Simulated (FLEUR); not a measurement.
# Energy of WC along an even scaling of the cell

System: WC (P-6m2, 2 atoms in the cell).
Method: Kohn-Sham DFT of a periodic cell, PBEsol, all-electron, no spin polarisation (FLEUR MaX-R8.1 (later development tree)).

The 5 runs differ only in the geometry, by an even scaling of the cell at fixed fractional positions. The structure derives from an entry of the Crystallography Open Database.

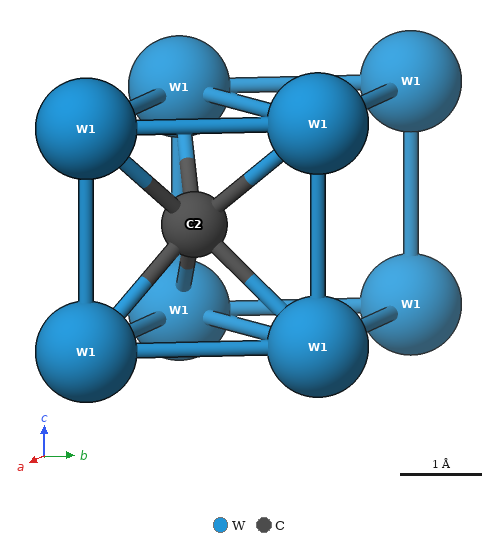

Figure 1. The structure of run 3 (ball-and-stick view of the cell of the calculation, seen slightly off an axis; atoms are numbered from 1 in the order of the input).

### Input of run 3
```
<?xml version="1.0" encoding="UTF-8" standalone="no"?>
<fleurInput fleurInputVersion="0.39">
   <comment>
      WC                                                                                                  
   </comment>
   <calculationSetup>
      <cutoffs Kmax="5.03" Gmax="15.6" GmaxXC="15.6" numbands="0"/>
      <scfLoop itmax="60" minDistance="0.00001" maxIterBroyd="15" imix="Anderson" alpha="0.05" precondParam="0.0" spinf="2.0" sdNocoIR="T"/>
      <coreElectrons ctail="T" frcor="F" kcrel="0" coretail_lmax="0"/>
      <xcFunctional name="PBEs" relativisticCorrections="F"/>
      <magnetism jspins="1"/>
      <soc l_soc="F" theta="0.0" phi="0.0" spav="F"/>
      <expertModes spex="0" secvar="F"/>
      <geometryOptimization l_f="F" forcealpha="1.0" forcemix="BFGS" epsdisp="0.00001" epsforce="0.00001"/>
      <ldaU l_linMix="F" mixParam="0.05" spinf="1.0"/>
   </calculationSetup>
   <cell>
      <bzIntegration valenceElectrons="32.0" mode="hist" fermiSmearingEnergy="0.00183747">
         <kPointListSelection listName="default-1"/>
         <!-- k-points included here -->
         <xi:include xmlns:xi="http://www.w3.org/2001/XInclude" href="kpts.xml"> </xi:include>
      </bzIntegration>
      <!-- symmetry operations included here -->
      <xi:include xmlns:xi="http://www.w3.org/2001/XInclude" href="sym.xml"> </xi:include>
      <bulkLattice scale="1.0000000000">
         <bravaisMatrix>
            <row-1>    5.4924889811498998     0.0000000000000000     0.0000000000000000</row-1>
            <row-2>   -2.7462444905749499     4.7566349876829213     0.0000000000000000</row-2>
            <row-3>    0.0000000000000000     0.0000000000000000     5.3603971250403593</row-3>
         </bravaisMatrix>
      </bulkLattice>
   </cell>
   <atomSpecies>
      <species name="Tungsten (W)" element="W" atomicNumber="74">
         <mtSphere radius="2.3" gridPoints="787" logIncrement="0.017"/>
         <atomicCutoffs lmax="10" lnonsphr="8"/>
         <electronConfig flipSpins="F">
            <coreConfig>(1s1/2) (2s1/2) (2p1/2) (2p3/2) (3s1/2) (3p1/2) (3p3/2) (4s1/2) (3d3/2) (3d5/2) (4p1/2) (4p3/2) (4d3/2) (4d5/2)</coreConfig>
            <valenceConfig>(5s1/2) (5p1/2) (5p3/2) (6s1/2) (4f5/2) (4f7/2) (5d3/2) (5d5/2)</valenceConfig>
            <stateOccupation state="(5d3/2)" spinUp="0.800000" spinDown="0.800000"/>
            <stateOccupation state="(5d5/2)" spinUp="1.200000" spinDown="1.200000"/>
         </electronConfig>
         <energyParameters s="6" p="6" d="5" f="4"/>
         <lo type="SCLO" l="0" n="5" eDeriv="0"/>
         <lo type="SCLO" l="1" n="5" eDeriv="0"/>
         <lo type="SCLO" l="2" n="5" eDeriv="2"/>
         <lo type="SCLO" l="3" n="4" eDeriv="2"/>
      </species>
      <species name="Carbon (C)" element="C" atomicNumber="6">
         <mtSphere radius="1.43" gridPoints="487" logIncrement="0.021"/>
         <atomicCutoffs lmax="8" lnonsphr="6"/>
         <electronConfig flipSpins="F">
            <coreConfig>(1s1/2)</coreConfig>
            <valenceConfig>(2s1/2) (2p1/2) (2p3/2)</valenceConfig>
            <stateOccupation state="(2p1/2)" spinUp="0.333333" spinDown="0.333333"/>
            <stateOccupation state="(2p3/2)" spinUp="0.666667" spinDown="0.666667"/>
         </electronConfig>
         <energyParameters s="2" p="2" d="3" f="4"/>
         <lo type="SCLO" l="0" n="2" eDeriv="2"/>
         <lo type="SCLO" l="1" n="2" eDeriv="2"/>
         <lo type="SCLO" l="2" n="3" eDeriv="2"/>
      </species>
   </atomSpecies>
   <atomGroups>
      <atomGroup species="Tungsten (W)">
         <relPos label="                   1">.0000000000 .0000000000 .0000000000</relPos>
         <force calculate="T" relaxXYZ="TTT"/>
      </atomGroup>
      <atomGroup species="Carbon (C)">
         <relPos label="                   2">-1.000/3.000 1.000/3.000 1.000/2.000</relPos>
         <force calculate="T" relaxXYZ="TTT"/>
      </atomGroup>
   </atomGroups>
   <output dos="F" band="F" slice="F">
      <checks vchk="F" cdinf="F"/>
      <bandDOS minEnergy="-.5*Htr" maxEnergy="0.5*Htr" sigma="0.015" storeEVData="T"/>
      <vacuumDOS vacdos="F" integ="F" star="F" nstars="0" locx1="0.0" locy1="0.0" locx2="0.0" locy2="0.0" nstm="0" tworkf="0.0"/>
      <unfoldingBand unfoldBand="F" supercellX="1" supercellY="1" supercellZ="1"/>
      <plotting iplot="0" polar="F">
         <plot TwoD="T" vec1="  1.0  0.0  0.0" vec2="  0.0  1.0  0.0" vec3="  0.0  0.0  1.0" zero="  0.0  0.0  0.0" file="plot"/>
      </plotting>
      <chargeDensitySlicing numkpt="0" minEigenval="0.0" maxEigenval="0.0" nnne="0" pallst="F"/>
      <specialOutput eonly="F"/>
      <moessbauerParams electricFieldGradient="T" isomerShift="T" coreHyperfine="T" valenceHyperfine="T"/>
      <magneticCircularDichroism mcd="F" energyLo="-10.0" energyUp="0.0"/>
   </output>
  <!-- We include the file relax.xml here to enable relaxations (see documentation) -->
  <xi:include xmlns:xi="http://www.w3.org/2001/XInclude" href="relax.xml"> <xi:fallback/> </xi:include>
</fleurInput>
```

Command:
```bash
inpgen -f crystal.txt -profile fastHighL; fleur_MPI
```

Run 2 has the same physical settings and fractional positions; its lattice vectors (Å) are:
```
   2.867218    0.000000    0.000000
  -1.433609    2.483084    0.000000
   0.000000    0.000000    2.798263
```

### Results, with one run withheld

```tsv
run	volume per atom (Å³)	free energy per atom, from the lowest run given (meV)
1	9.754	38.77
2	9.961	?
3	10.376	0.00
4	10.791	27.60
5	10.999	54.31
```

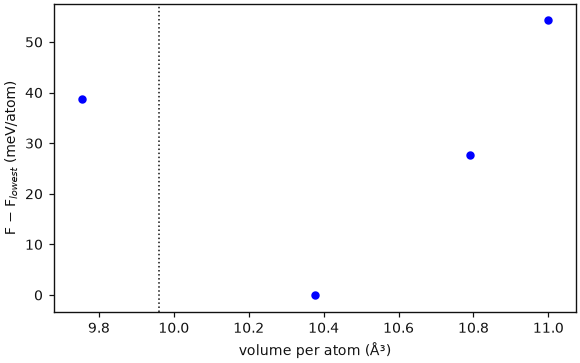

Figure 2. Free energy per atom of the runs given; the dotted line marks run 2.

What should run 2 give?

A quadratic polynomial in V^(−2/3) (the Birch–Murnaghan form), fitted to the 4 runs given, misses them by at most 0.09 meV per atom. With x = V^(−2/3) − 0.20906 Å⁻², it reads F = 2.6063 − 2991.7 x + 6.6166e+05 x² (meV per atom). At run 2 it gives 13.75 meV per atom, and the run itself gives 13.60. The fit has its minimum at 10.294 Å³ per atom, where V d²F/dV² gives 409 GPa. Cell shape and fractional positions are held, so this is the stiffness under even scaling; the relaxed bulk modulus wasn't computed.

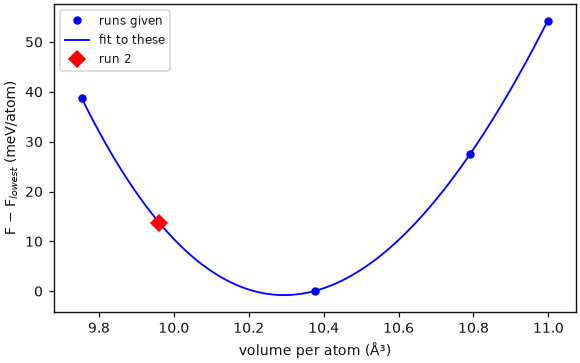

Figure 3. The fit and the withheld run.

### Output (run 2)
```
Welcome to FLEUR        (www.flapw.de)
      MaX-Release 8.1          (www.max-centre.eu)

 ========== k-point set info ==========
 Selected k-point list: default-1
 k-point list type: mesh
 10 x 10 x 9
 Number of k points: 70

 ------------Calculation Setup---------------------------
 Number of MPI-tasks      :            1
 Number of PE/node        :            1
 Number of OMP-threads    :            1
 Most efficient MPI parallelization for:
           1           2           5           7          10          14          35          70
 Additional eigenvalue parallelization possible
 Number of basis functions:          371
 Approximate size of matrices (H+S) per k-point:         0.004 GB
 --------------------------------------------------------

 Iteration:     1   Distance:      25.67135654 me/bohr^3

 Iteration:     2   Distance:      21.88642556 me/bohr^3

 Iteration:     3   Distance:       8.55485655 me/bohr^3

 Iteration:     4   Distance:       6.26010064 me/bohr^3

 Iteration:     5   Distance:       3.19052069 me/bohr^3

 Iteration:     6   Distance:       0.69133694 me/bohr^3

 Iteration:     7   Distance:       0.36371952 me/bohr^3

 Iteration:     8   Distance:       0.04753874 me/bohr^3

 Iteration:     9   Distance:       0.02853278 me/bohr^3

 Iteration:    10   Distance:       0.00437753 me/bohr^3

 Iteration:    11   Distance:       0.00345268 me/bohr^3

 Iteration:    12   Distance:       0.00061018 me/bohr^3

 Iteration:    13   Distance:       0.00013617 me/bohr^3

 Iteration:    14   Distance:       0.00015933 me/bohr^3

 Iteration:    15   Distance:       0.00000416 me/bohr^3

 ********************************************************************
 Run finished successfully
 Stop message:
   all done
 ********************************************************************
```

Notes: Spin–orbit coupling is left out, which matters for W.

Cost: 5 timed runs behind this (PBEsol equation of state; inputs of 2 atoms) took 56 to 81 s of wall time each (median 62 s), on one thread of Arm Neoverse V2. The hosts were shared with other jobs.
